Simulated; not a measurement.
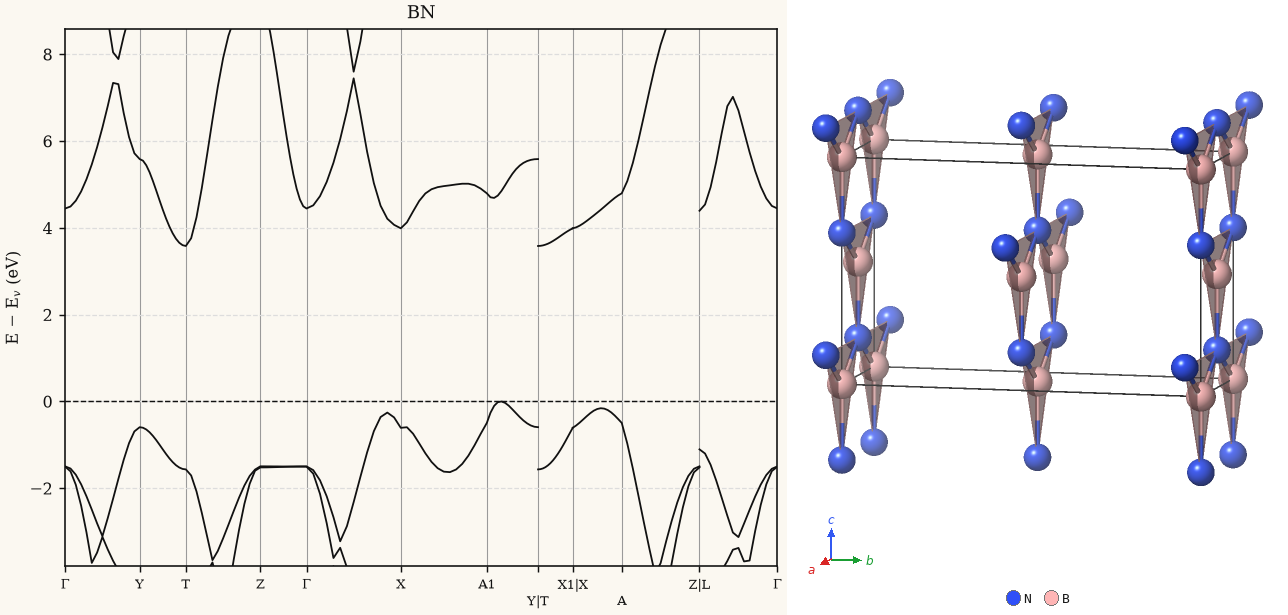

Band structure, beside the structure. Energies are counted from the top of the valence band.

System: BN, space group Fmm2, 2 atoms in the primitive cell.

```cif
data_structure
_symmetry_space_group_name_H-M 'Fmm2'
_symmetry_Int_Tables_number 42
_cell_length_a 2.5033
_cell_length_b 6.9906
_cell_length_c 4.3322
_cell_angle_alpha 90.000
_cell_angle_beta 90.000
_cell_angle_gamma 90.000
_cell_volume 75.81
loop_
_atom_site_label
_atom_site_type_symbol
_atom_site_symmetry_multiplicity
_atom_site_Wyckoff_symbol
_atom_site_fract_x
_atom_site_fract_y
_atom_site_fract_z
_atom_site_occupancy
N1 N 4 a 0.50000 0.00000 0.16665 1
B1 B 4 a 0.50000 0.00000 0.50005 1
```

LDA, built-in PAW, no spin polarisation, no spin-orbit coupling, 13×13×13 k mesh, 420 eV cutoff.

Question: Metal, semiconductor or insulator, and what is the gap?

Answer: The bands leave a gap. The gap along this path is 3.58 eV and indirect, from the valence-band top between A1 and Y to the conduction-band bottom at T; the smallest direct gap is 4.44 eV, between Γ and X.

Question: What are the direct gaps at T, Y and X?

Answer: The direct gaps are 5.15 eV at T, 6.18 eV at Y and 4.60 eV at X.

The PAW data sets were made with another functional. LDA, GGA and most meta-GGA functionals understate gaps. The cell is at −4 GPa in this functional. The usual form of BN is layered hexagonal. In reduced coordinates of the cell that was run, Y is (−0.5, −0.5, 0), T is (−1, −0.5, −0.5), Z is (−0.5, 0, −0.5), X is (0, −0.366, −0.366), A1 is (−0.5, −0.699, −0.199), X1 is (−1, −0.634, −0.634), A is (−0.5, −0.301, −0.801) and L is (−0.5, −0.5, −0.5).

Cost: the LDA band structure behind this (2 atoms in its input) took 6.1 s of wall time on 2 threads of Intel Xeon at 2.7 GHz, with a peak memory of 0.39 GiB. Command: `dft run input.yaml --threads 2 --pin off --max-ram 5632MiB --backend cpu --events-out ev --progress --plain --runs-dir out`. The host was shared with other jobs. The program was a development build.
